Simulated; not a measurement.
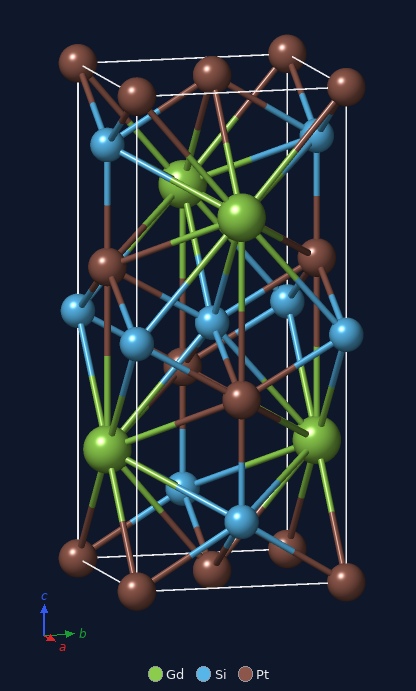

We look at a ball-and-stick model of the crystal slightly off an axis. The lines enclose the conventional unit cell; boundary atoms appear with their images.

GdSi2Pt2, space group P4/nmm (No. 129), a = 4.247 Å, b = 4.247 Å, c = 9.789 Å, α = 90.00°, β = 90.00°, γ = 90.00°. The model was built from a structure as deposited in the Crystallography Open Database. Earlier steps of the study may have refined or changed the cell and positions. It was run through an electronic-structure code as a DFT input.

This one geometry was computed with an electronic-structure code (DFT, plane waves, PAW) at four levels of theory: PBE+U (U_eff = 7.00 eV on Gd f), PBE+U (U_eff = 6.00 eV on Gd f), PBE+U with spin-orbit coupling (U_eff = 6.00 eV on Gd f) and PBE+U (U_eff = 3.00 eV on Gd f).

### How does the band gap change with the level of theory?

All levels give a metal.

### Collect the results in a table.

| level | cutoff (eV) | k-mesh of the run's cell | gap (eV) | pressure (GPa) | absolute moment (μB/atom) |
| --- | --- | --- | --- | --- | --- |
| PBE+U (U_eff = 7.00 eV on Gd f) | 420 | 6×6×2 | metal | 0.0 | 1.47 |
| PBE+U (U_eff = 6.00 eV on Gd f) | 420 | 6×6×2 | metal | 0.0 | 1.47 |
| PBE+U with spin-orbit coupling (U_eff = 6.00 eV on Gd f) | 420 | 6×6×2 | metal | -0.5 | 1.46 |
| PBE+U (U_eff = 3.00 eV on Gd f) | 420 | 6×6×2 | metal | -0.1 | 1.46 |

Gaps are taken on the k-mesh, the band path or extra points of each run.

Wall time of the runs with 10 atoms in the input: PBE+U single point (3 runs), 12 to 24 s each; PBE+U single point with spin-orbit coupling, 2.7 min. They ran on 4 threads of AMD EPYC 7R43 (Zen 3). Launch command: `dft run input.yaml --threads 4 --pin off --max-ram 8192MiB --backend cpu --events-out ev --progress --plain --runs-dir out`. The times give a sense of scale, and aren't a controlled comparison. The hosts were shared, and the program was a development build.
